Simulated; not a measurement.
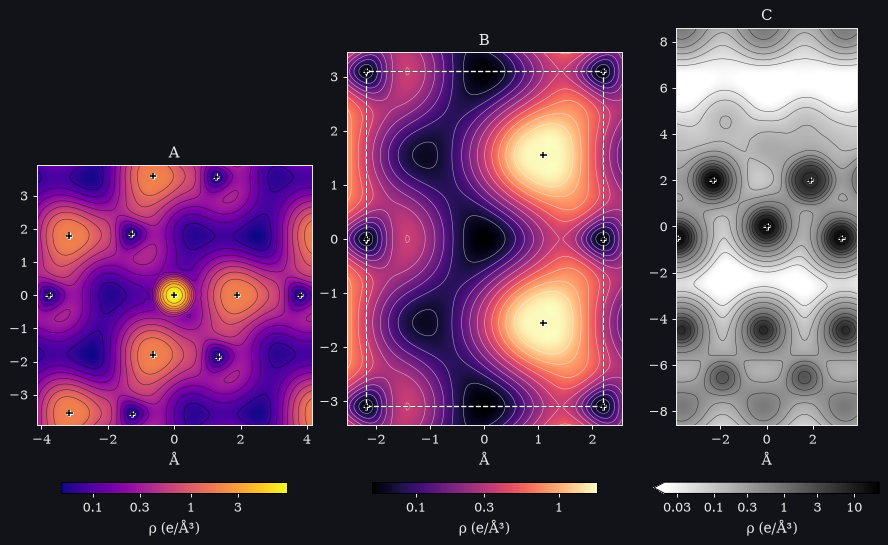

The valence electron density of 3 systems, each on a plane through atoms (crosses mark nuclei in the plane).

Method: DFT PBE, scalar-relativistic, plane waves, PAW.

System 1: SbTe16Mo7 (cell charge −1, with a compensating background) (cell with a defect), the (011) plane of the calculation cell. Computed without spin polarisation.

```
CELL_PARAMETERS angstrom
-3.55666 -6.16032 0.00000
7.11333 0.00000 0.00000
0.00000 0.00000 15.33161
ATOMIC_POSITIONS crystal
Te 0.16438 0.83242 0.63286
Te 0.16506 0.33276 0.63201
Te 0.66455 0.83308 0.63226
Te 0.66455 0.33196 0.63225
Te 0.35463 0.18008 0.12775
Te 0.35455 0.67465 0.12754
Te 0.84258 0.17145 0.14487
Te 0.79758 0.64896 0.09791
Te 0.35457 0.18027 0.37221
Te 0.35465 0.67490 0.37207
Te 0.84263 0.17145 0.35490
Te 0.79736 0.64882 0.40193
Te 0.16446 0.83246 0.86835
Te 0.16504 0.33276 0.86919
Te 0.66451 0.83314 0.86897
Te 0.66450 0.33185 0.86897
Sb 0.08472 0.79249 0.24996
Mo 0.21035 0.35538 0.24987
Mo 0.68032 0.79371 0.24987
Mo 0.68037 0.38696 0.24990
Mo 0.33193 0.16678 0.75059
Mo 0.33192 0.66560 0.75059
Mo 0.83179 0.16615 0.75058
Mo 0.82947 0.66497 0.75063
```

System 2: LiSi16C16 (cell charge +1, with a compensating background) (cell with a defect), the (11̄0) plane of the calculation cell. 

```
Si C Li
1.0
    -4.37973   -4.37973    4.37973
     4.37973   -4.37973   -4.37973
     4.37973    4.37973    4.37973
Si C Li
16 16 1
Cartesian
  3.2867 -3.2872 -1.0983
  1.0166 -5.4771 3.2814
  1.0947 -3.2851 1.0895
  3.2866 -1.0973 1.0916
  1.0988 -3.2892 5.4693
  3.2867 -3.2070 3.2814
  5.4765 -1.0973 3.2815
  -3.2809 -3.2851 5.4734
  -1.0931 -3.2872 3.2815
  1.0968 -1.0973 3.2815
  3.2867 1.0124 3.2814
  -3.2028 -5.4771 3.2814
  3.2866 -1.0973 5.4713
  -1.0931 -1.0973 5.3911
  1.0947 1.0905 5.4734
  -1.0931 -1.0973 1.1718
  2.2061 -2.2009 0.0053
  -0.0125 -4.3734 4.3851
  0.0106 -2.2009 2.2009
  2.1830 -0.0167 2.1778
  0.0041 -2.1945 6.5640
  2.1830 -2.1779 4.3851
  0.0106 -4.3965 0.0053
  -0.0125 -6.5807 2.1778
  -2.1967 -2.2009 4.3620
  0.0106 0.0064 4.3620
  2.1895 2.1853 4.3786
  -4.3757 -4.3799 4.3786
  -2.1737 -4.3734 2.1778
  2.1895 -4.3799 2.1843
  4.3903 -2.1779 2.1778
  2.1830 -4.3734 -2.1788
  -1.0930 -1.0973 7.6611
```

System 3: SiC, the (101) plane of the conventional cell. Space group F-43m; a cell that goes back to a database of computed crystals (as listed there, or changed since), not necessarily the ambient phase.

Q: Which map belongs to which system?

A: Panel A is system 2, LiSi16C16: the plane holds Si, C and Li. Si–C (1.89 Å): ρ is about 0.87 e/Å³ halfway. Panel B is system 3, SiC: the plane holds Si and C. Si–C (1.90 Å): ρ is about 0.87 e/Å³ halfway. Panel C is system 1, SbTe16Mo7: the plane holds Te, Sb and Mo. Sb–Te (2.93 Å): ρ at the midpoint is about 0.31 e/Å³.

Wall-clock times: PBE cell relaxation (2 atoms), 3.3 s; PBE relaxation (2 runs, 24 to 33 atoms), 38 s to 3.1 min each. They ran on 4 threads of Arm Neoverse V1 or Arm Neoverse V2. Launch command of the longest: `dft run input.yaml --threads 4 --pin off --max-ram 10240MiB --backend cpu --events-out ev --progress --plain --runs-dir out`. Each time covers all that its run computed. The hosts were shared, and the program was a development build.
